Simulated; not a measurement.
## Single-point calculation, with input and output: ZrSe₂

System: ZrSe₂ (slab, 6 atoms in the cell).
Method: DFT PBE+D3(BJ), scalar-relativistic, plane waves, PAW, PAW set soft_1, no spin polarisation.

The structure derives from an entry of the Crystallography Open Database. Figures and captions count atoms from 1; the log counts them from 0 in places.

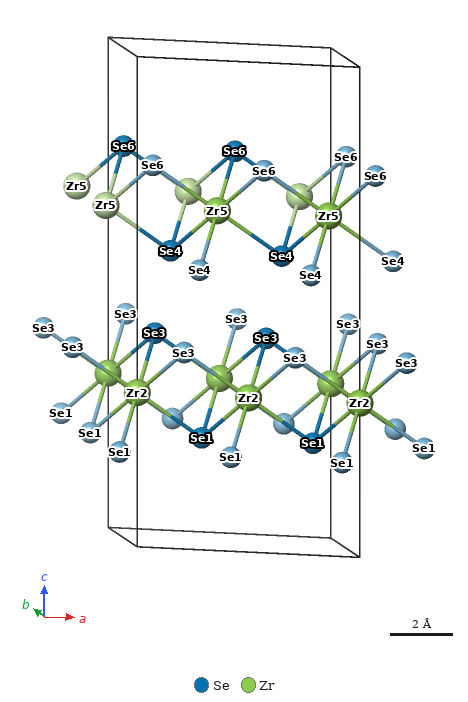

Fig. 1: The input geometry (ball-and-stick view of the 2 × 1 repeat of the cell, with the vacuum cut short, seen slightly off an axis; neighbours outside the cell are drawn fainter; atoms are numbered from 1 in the order of the input). An atom can appear more than once, as a periodic image.

## Input file
```yaml
crystal:
  lattice:
    - [3.7546299436, 0.0, 0.0]
    - [-1.8773149718, 3.251604913, 0.0]
    - [0.0, 0.0, 23.8752161931]
  atoms:
    - { symbol: Se, position: [0.6666666667, 0.3333333333, 0.1884799687] }
    - { symbol: Zr, position: [0.0, 0.0, 0.2552355547] }
    - { symbol: Se, position: [0.3333333333, 0.6666666667, 0.3219911407] }
    - { symbol: Se, position: [0.4444444444, 0.5555555556, 0.43968641] }
    - { symbol: Zr, position: [-0.2222222222, 0.2222222222, 0.506441996] }
    - { symbol: Se, position: [0.1111111111, 0.8888888889, 0.5731975821] }
basis:
  ecutwfc: 420
kpoints:
  mp_grid: { grid: [9, 9, 1] }
hamiltonian:
  xc: pbe
  pseudopotentials: { kind: paw, paw: { folder: soft_1 } }
  dispersion: d3bj
scf:
  occupations: { method: gaussian, width: 0.05 }
output:
  forces: true
  eigenvalues: true
  write_density: true
  write_potential: true
  elf: true
  volumetric_format: npy
efield:
  axis: 3
  dipole_correction: true
  ramp_width: 0.04
```

Machine: 2 threads of AMD EPYC (Zen 5), 32 GiB of memory available, shared host.

Run as:
```bash
dft run input.yaml --threads 2 --pin off --max-ram 6144MiB --backend cpu --events-out ev --progress --plain --runs-dir out
```

## Output
```
Engine: dft, x86_64-unknown-linux-gnu
Pseudopotentials: kind: paw
Pseudopotential: Se, paw, valence charge 16, recommended cutoff 420 eV (normal), [file]
Pseudopotential: Zr, paw, valence charge 12, recommended cutoff 420 eV (normal), [file]
Functional definition: PBE
  parameter kappa = 0.804
  parameter beta = 0.06672455060314922
  exchange = pbe_x(kappa = kappa, mu = beta*pi^2/3)
  correlation = pbe_c(beta = beta)
Crystal: 6 atoms, lattice volume = 291.482 Å³
Basis set: ecut = 420 eV, 5719 PW (Γ), exchange–correlation on 54×54×320 points (8 copies of the dense FFT grid, shifted against one another)
Bands: 53, of which v1, the nominal top of the filled ones, is band 44 counted from 1 (43 counted from 0)
Symmetry: 2 space group operations
k-points: 25 of 81 (time reversal used)
Non-local potential: Se, projectors of the file, l = 0: 2, l = 1: 2, l = 2: 3, l = 3: 1
Non-local potential: Zr, projectors of the file, l = 0: 3, l = 1: 2, l = 2: 2, l = 3: 1
PAW form: soft (Blöchl's): semilocal exchange-correlation on the pseudo side does not see the compensation charge
PAW one-centre angular grid: Se, 590 points (default); XC on 64 Gauss nodes
PAW one-centre angular grid: Zr, 590 points (default); XC on 64 Gauss nodes
Initial density: superposition of atomic densities (neutral atoms: chi_scale 0, normalization atom)
Initial wavefunctions: pseudopotential atomic-orbital guess
Functional: x = pbe(κ = 0.804, μ = 0.2195149727645171), c = pbe(β = 0.06672455060314922)
SCF iter   1: F=—  HF=-30254.803736 eV  |F-HF|=—  |Δ(HF+E_count)|=         —  Δρ=2.67e-2  dr2=3.16e0  ethr=3.10e-3  p=-0.000 e·Å  D=-2.85e-6 V/Å  ΔV_dip=0.00 eV  dr2_dipole=1.55e-8  V_vac-E_F(+/−)=6.56/6.56 eV  ⟨swp⟩=7.6  Hψ=4999  notcnv=0
efield: sawtooth ramp at fractional position 0.8608 (placed from the atoms, in the widest stretch of the axis that holds none; the zero of the levels goes with the place), width 0.0400; the density the first Hamiltonian is built on has a dipole p = -0.000 e·Å; the dipole correction subtracts the counter field D = -2.85e-6 V/Å, which shifts the + side's vacuum level by +0.00 eV against the − side's; the planar-averaged density in the ramp window peaks in size at 1.0e-5 e/Å³
preconditioner: auto → Resta (q_TF=auto, 2.235 Å⁻¹)  ε∞=3.2  [insulator: Δε(μ)=0.767 eV  Ē_g=8.216 eV  σ=0.050 eV  W_gap=1.00  n_scr=70 (ndim 8)  ℏωp=12.3 eV  f_vac=0.483  D(μ)=0.00/eV (n_scr^D=0)  ε∞_Penn≈3.2  vacuum switching on, ρ_ref=4.9e-3 e/Å³]
SCF iter   2: F=—  HF=-30254.035534 eV  |F-HF|=—  |Δ(HF+E_count)|=   7.68e-1  Δρ=1.18e-2  dr2=6.46e-1  ethr=3.10e-3  p=-0.000 e·Å  D=-3.42e-5 V/Å  ΔV_dip=0.00 eV  dr2_dipole=2.38e-7  V_vac-E_F(+/−)=6.29/6.29 eV  ⟨swp⟩=3.0  Hψ=2122  notcnv=0  defer=71
SCF iter   3: F=—  HF=-30253.940148 eV  |F-HF|=—  |Δ(HF+E_count)|=   9.54e-2  Δρ=6.08e-3  dr2=1.46e-1  ethr=7.34e-4  p=0.000 e·Å  D=8.04e-5 V/Å  ΔV_dip=-0.00 eV  dr2_dipole=1.57e-6  V_vac-E_F(+/−)=5.70/5.70 eV  ⟨swp⟩=2.1  Hψ=1782  notcnv=0  defer=71
SCF iter   4: F=—  HF=-30253.931438 eV  |F-HF|=—  |Δ(HF+E_count)|=   8.71e-3  Δρ=1.97e-3  dr2=3.44e-2  ethr=1.66e-4  p=-0.000 e·Å  D=-1.97e-4 V/Å  ΔV_dip=0.00 eV  dr2_dipole=9.59e-6  V_vac-E_F(+/−)=5.62/5.61 eV  ⟨swp⟩=2.8  Hψ=1840  notcnv=0  defer=71
SCF iter   5: F=—  HF=-30253.933465 eV  |F-HF|=—  |Δ(HF+E_count)|=   2.03e-3  Δρ=1.09e-3  dr2=2.50e-2  ethr=3.91e-5  p=0.001 e·Å  D=4.32e-4 V/Å  ΔV_dip=-0.01 eV  dr2_dipole=4.74e-5  V_vac-E_F(+/−)=5.44/5.45 eV  ⟨swp⟩=2.2  Hψ=1778  notcnv=0  defer=71
SCF iter   6: F=—  HF=-30253.931907 eV  |F-HF|=—  |Δ(HF+E_count)|=   1.56e-3  Δρ=3.77e-4  dr2=2.08e-3  ethr=2.84e-5  p=-0.001 e·Å  D=-3.43e-4 V/Å  ΔV_dip=0.01 eV  dr2_dipole=2.87e-5  V_vac-E_F(+/−)=5.45/5.44 eV  ⟨swp⟩=1.6  Hψ=1496  notcnv=0  defer=71
SCF iter   7: F=—  HF=-30253.932236 eV  |F-HF|=—  |Δ(HF+E_count)|=   3.29e-4  Δρ=2.41e-4  dr2=2.60e-3  ethr=2.37e-6  p=0.004 e·Å  D=2.61e-3 V/Å  ΔV_dip=-0.06 eV  dr2_dipole=1.68e-3  V_vac-E_F(+/−)=5.40/5.46 eV  ⟨swp⟩=2.6  Hψ=1654  notcnv=0  defer=71
SCF iter   8: F=—  HF=-30253.932014 eV  |F-HF|=—  |Δ(HF+E_count)|=   2.23e-4  Δρ=6.65e-5  dr2=5.10e-5  ethr=2.37e-6  p=0.000 e·Å  D=1.53e-4 V/Å  ΔV_dip=-0.00 eV  dr2_dipole=4.94e-6  V_vac-E_F(+/−)=5.42/5.43 eV  ⟨swp⟩=2.0  Hψ=1395  notcnv=0  defer=71
SCF iter   9: F=—  HF=-30253.932075 eV  |F-HF|=—  |Δ(HF+E_count)|=   6.11e-5  Δρ=2.94e-5  dr2=6.69e-6  ethr=5.79e-8  p=0.000 e·Å  D=3.66e-5 V/Å  ΔV_dip=-0.00 eV  dr2_dipole=3.43e-7  V_vac-E_F(+/−)=5.42/5.42 eV  ⟨swp⟩=2.0  Hψ=2061  notcnv=0  defer=71
SCF iter  10: F=—  HF=-30253.932075 eV  |F-HF|=—  |Δ(HF+E_count)|=   4.83e-8  Δρ=8.79e-6  dr2=3.15e-7  ethr=7.60e-9  p=-0.000 e·Å  D=-1.54e-6 V/Å  ΔV_dip=0.00 eV  dr2_dipole=5.96e-11  V_vac-E_F(+/−)=5.42/5.42 eV  ⟨swp⟩=2.0  Hψ=1558  notcnv=0  defer=71
SCF iter  11: F=—  HF=-30253.932075 eV  |F-HF|=—  |Δ(HF+E_count)|=   2.13e-7  Δρ=4.40e-6  dr2=2.52e-7  ethr=1.14e-10  p=0.000 e·Å  D=9.09e-6 V/Å  ΔV_dip=-0.00 eV  dr2_dipole=8.91e-9  V_vac-E_F(+/−)=5.42/5.42 eV  ⟨swp⟩=19.1  Hψ=11077  notcnv=0
SCF iter  12: F=-30253.932075 eV  HF=-30253.932075 eV  |F-HF|=1.68e-8  |Δ(HF+E_count)|=   3.90e-8  Δρ=1.84e-6  dr2=3.23e-8  ethr=1.14e-10  p=-0.000 e·Å  D=-4.56e-6 V/Å  ΔV_dip=0.00 eV  dr2_dipole=4.48e-10  V_vac-E_F(+/−)=5.42/5.42 eV  ⟨swp⟩=8.0  Hψ=9234  notcnv=0
SCF 1 converged in 12 iterations: F = -30253.932075 eV  dr2 = 3.23e-8
  greatest PAW one-centre occupation: 1.000 electrons in one spin orbital (limit 2), on the Se atom at site 3 (counted from 0), in its partial waves of l = 2
```

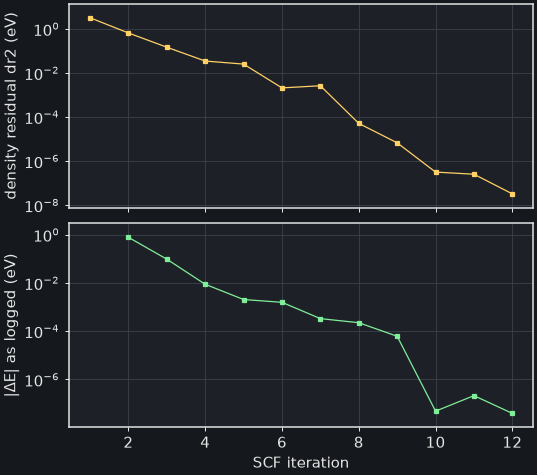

Fig. 2: Convergence of the self-consistent field: density residual dr2 and size of the energy change against the SCF iteration. The residual falls almost steadily, with no more than small rises.

```
SCF converged after 12 iterations
Free energy (F): -30253.932075 eV
Harris-Foulkes:  -30253.932075 eV  (|F-HF|=1.68e-8)
Internal energy: -30253.932071 eV  (E = F + TS)
E sigma→0 (E₀):  -30253.932073 eV
Entropy (-TS):   -0.000004 eV (-0.001 meV/atom)
Fermi energy:    2.032934 eV
Dipole field:    D = 0.000019 V/Å  (p = 0.000031 e·Å, saw-weighted, corrected)
Work function:   Φ+ = 5.4188 eV   Φ− = 5.4193 eV
Levels:          The Fermi level and band energies are counted from a zero that moves with the ramp; work functions are not
--- Per-component energies (eV) ---
  E_band       = -2399.245379
  E_kinetic    = 1076.112018
  E_local      = -73493.710817  (includes V_loc(G=0)·N_el)
  E_nonlocal   = -1272.102763
  E_hartree    = 36480.031915
  E_xc         = -652.444349
  E_vxc        = -730.397883  (∫ρ·V_xc dr)
  E_paw        = -14446.612102  (= ΣΔE_a)
  E_vpaw       = -939.191906  (= ΣTr[D̂ρ^β])
  E_aug_tail   = -0.001562  (compensation charges beyond the density's cutoff)
  E_efield     = 0.000000  (sawtooth field / dipole correction)
  E_vefield    = 0.000000  (∫n·V_field dr)
  E_ewald      = 22056.810629
  E_disp       = -2.015040  (pairwise vdW)
  E_smearing   = -0.000004  (= −TS)
  E_closure    = -0.000000  (closes the sum)
  Σ components = -30253.932075   (vs F -30253.932075, Δ=0.00e0)
--- Forces (eV/Å), atoms counted from 1 ---
  atom   1  Se    -0.02475509     0.01429236    -0.01682800
  atom   2  Zr    -0.02239464     0.01292955     0.01883908
  atom   3  Se    -0.15200879     0.08776232    -0.66564739
  atom   4  Se     0.15200754    -0.08776160     0.66570487
  atom   5  Zr     0.02239309    -0.01292866    -0.01883095
  atom   6  Se     0.02475802    -0.01429405     0.01672931
  max |Σ_I F_I| component: 3.31e-5 eV/Å
--- Band table (eV; the first three rows and the last of 25) ---
  k-point 0: bands = ["-47.5314", "-47.5312", "-45.2098", "-45.2022", "-45.1986", "-45.1982", "-45.1974", "-45.1963", "-45.1668", "-45.1666", "-45.1640", "-45.1638", "-44.9612", "-44.9610", "-44.9605", "-44.9604", "-44.9549", "-44.9548", "-44.9534", "-44.9533", "-44.9533", "-44.9531", "-25.5831", "-25.5827", "-25.4697", "-25.4696", "-25.4607", "-25.4605", "-11.5508", "-11.0953", "-10.5041", "-10.1608", "-3.0355", "-1.9091", "-0.7248", "-0.6961", "-0.6604", "-0.6253", "-0.0496", "1.4599", "1.6601", "1.7860", "1.8440", "1.9198", "2.9752", "2.9763", "2.9870", "2.9881", "3.3142", "3.9487", "6.1502", "6.1621", "6.2524"]
  k-point 1: bands = ["-47.5300", "-47.5299", "-45.2098", "-45.2022", "-45.1985", "-45.1982", "-45.1974", "-45.1963", "-45.1667", "-45.1665", "-45.1639", "-45.1637", "-44.9611", "-44.9609", "-44.9605", "-44.9603", "-44.9549", "-44.9548", "-44.9534", "-44.9533", "-44.9532", "-44.9531", "-25.5773", "-25.5770", "-25.4921", "-25.4920", "-25.4675", "-25.4673", "-11.4536", "-10.9843", "-10.4786", "-10.1593", "-2.9086", "-1.7764", "-1.1651", "-0.8504", "-0.6500", "-0.5915", "0.3059", "0.7662", "0.9907", "1.3032", "1.4694", "1.7377", "2.9756", "3.0613", "3.3936", "3.4276", "3.6231", "4.2313", "5.5180", "5.8869", "6.1108"]
  k-point 2: bands = ["-47.5267", "-47.5265", "-45.2097", "-45.2021", "-45.1984", "-45.1981", "-45.1973", "-45.1961", "-45.1665", "-45.1663", "-45.1637", "-45.1635", "-44.9608", "-44.9607", "-44.9603", "-44.9601", "-44.9548", "-44.9547", "-44.9534", "-44.9532", "-44.9531", "-44.9529", "-25.5633", "-25.5630", "-25.5514", "-25.5513", "-25.4808", "-25.4807", "-11.2084", "-10.6947", "-10.3985", "-10.1496", "-2.6234", "-1.6305", "-1.5313", "-1.1100", "-0.6275", "-0.5699", "-0.4904", "-0.3212", "0.4631", "0.8443", "0.9981", "1.7084", "2.6920", "2.8560", "3.9538", "4.0058", "4.0731", "4.5087", "5.3104", "5.8929", "6.1026"]
  k-point 24: bands = ["-47.5203", "-47.5202", "-45.2094", "-45.2014", "-45.1987", "-45.1976", "-45.1964", "-45.1963", "-45.1660", "-45.1659", "-45.1639", "-45.1637", "-44.9609", "-44.9607", "-44.9593", "-44.9591", "-44.9550", "-44.9548", "-44.9530", "-44.9529", "-44.9529", "-44.9528", "-25.6571", "-25.6569", "-25.5337", "-25.5336", "-25.5121", "-25.5120", "-10.7961", "-10.2924", "-10.0947", "-9.9317", "-2.8746", "-2.5383", "-2.1826", "-1.4514", "-1.0847", "-0.7603", "-0.5576", "-0.4315", "0.2044", "0.6148", "0.7410", "0.8760", "2.2058", "2.3385", "4.5072", "4.5227", "4.8387", "4.9339", "6.3406", "6.7772", "6.8841"]
```

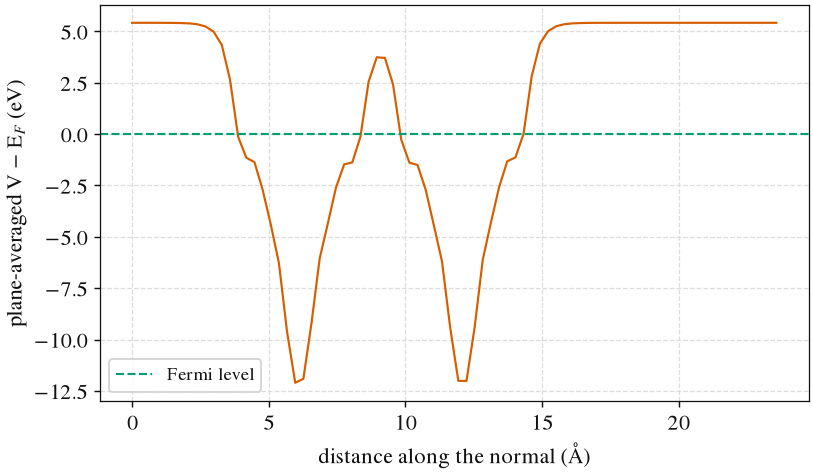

Fig. 3: Plane average of the electrostatic potential energy of an electron across the cell, from the Fermi level. The vacuum level lies 5.42 eV above the Fermi level.

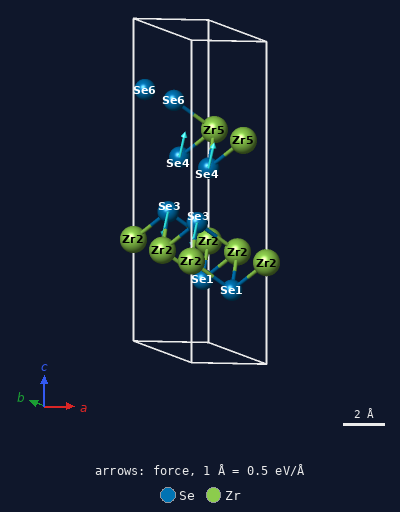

Fig. 4: Forces on the atoms as teal arrows (ball-and-stick view of the 1 × 2 repeat of the cell, with the vacuum cut short, seen slightly off an axis; atoms are numbered from 1 in the order of the input); the smallest are left out. The largest act on Se3, Se4 (0.69 eV/Å). The geometry is not a stationary point of this energy.

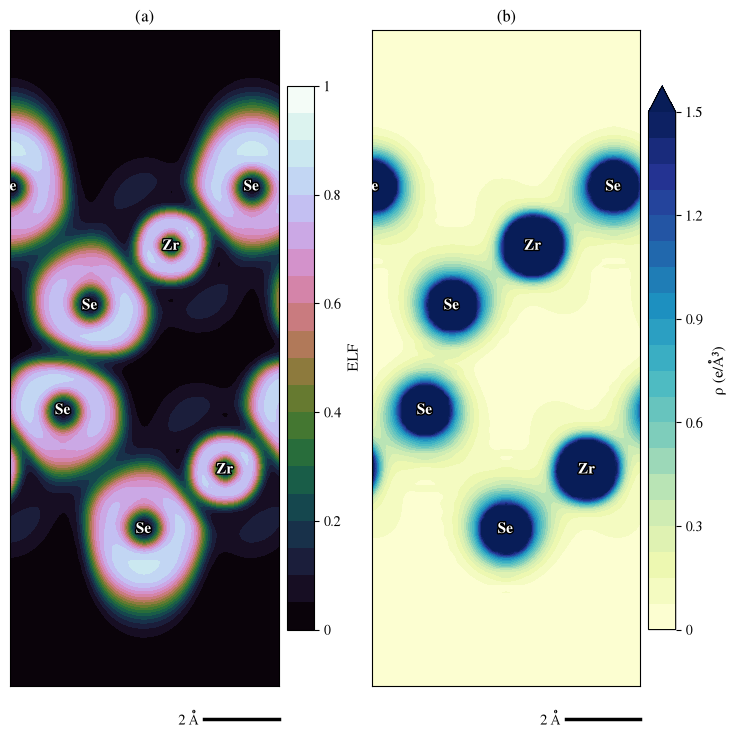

Fig. 5: (a) electron localisation function; (b) valence electron density on the (110) plane of the calculation cell, a cut from vacuum to vacuum. The section cuts through Se and Zr sites. Zr–Se (2.69 Å): ρ at the midpoint is about 0.39 e/Å³; the ELF is about 0.45 at the midpoint. The density dies away to nearly zero in the vacuum. The strong features right at Zr lie inside the PAW spheres (semicore, d or f shells) and say nothing about bonding. The fields are those of the smooth PAW valence density.

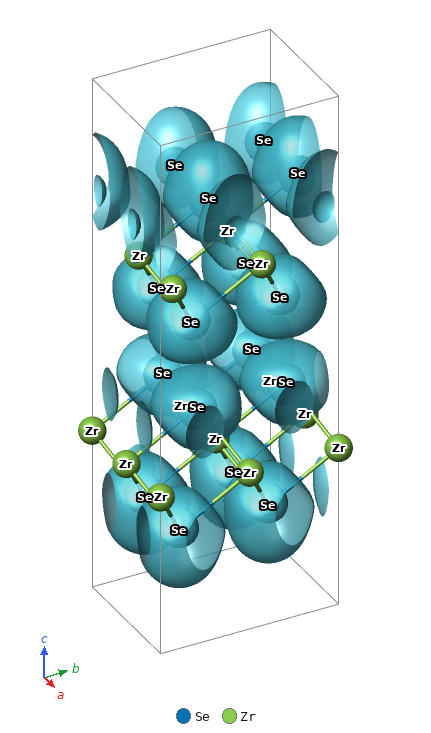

Fig. 6: Isosurface of the ELF at 0.65 (cyan), seen slightly off an axis. Only the valence region is drawn (cores and ρ < 0.01 e/Å³ removed). Sticks mark near contacts. Values along the shortest contacts: Zr–Se (2.69 Å): the ELF is about 0.40 at the midpoint.

## Summary

```json
{"quantity": "outcome", "value": "converged"}
{"quantity": "electrons treated", "value": "88"}
{"quantity": "free energy", "value": "−30253.9321 eV"}
{"quantity": "work function, top face", "value": "5.42 eV"}
{"quantity": "work function, bottom face", "value": "5.42 eV"}
{"quantity": "Fermi energy", "value": "2.033 eV"}
{"quantity": "gap on the k-point mesh", "value": "0.24 eV"}
{"quantity": "work function (upper face)", "value": "5.42 eV"}
{"quantity": "largest force (length of the vector)", "value": "0.688 eV/Å"}
{"quantity": "wall time", "value": "11 s (CPU time 22 s)"}
{"quantity": "peak memory", "value": "0.71 GiB"}
```
